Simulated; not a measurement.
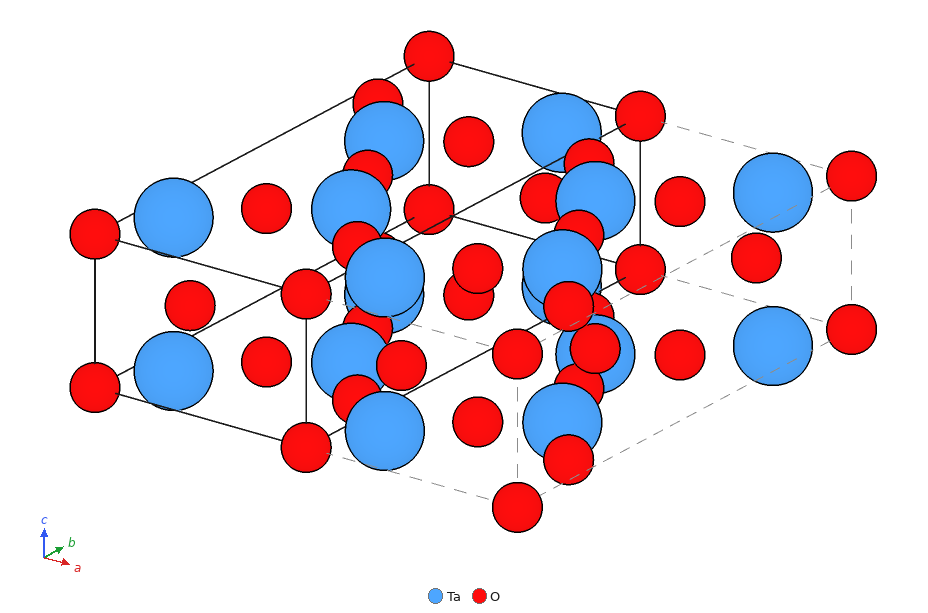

An orthographic spheres-only view of the structure, from a general direction. 2×1×1 cells are drawn; the solid outline is the conventional unit cell.

Ta₂O₅, space group Pbam (No. 55), a = 5.60 Å, b = 12.13 Å, c = 3.56 Å, α = 90.00°, β = 90.00°, γ = 90.00°.

Calculation details: DFT, r2SCAN, plane waves, PAW; a kinetic-energy cutoff of 500 eV, k-point mesh 4×2×6, Fermi-Dirac smearing of 0.02 eV, no spin polarisation.

Question: What does the calculation say: metal or gapped?

Answer: An insulator at this level, with a gap of 3.56 eV, direct.

The structure comes from a structure listed in the Materials Project. What is shown is the relaxed result from the program, DFT, r2SCAN, plane waves, PAW.

Time and hardware: the r2SCAN relaxation behind this (14 atoms in its input) took 70 s of wall time on one NVIDIA H100 GPU, with 2 threads of AMD EPYC 7R13 (Zen 3). The host was shared, and the program was a development build.
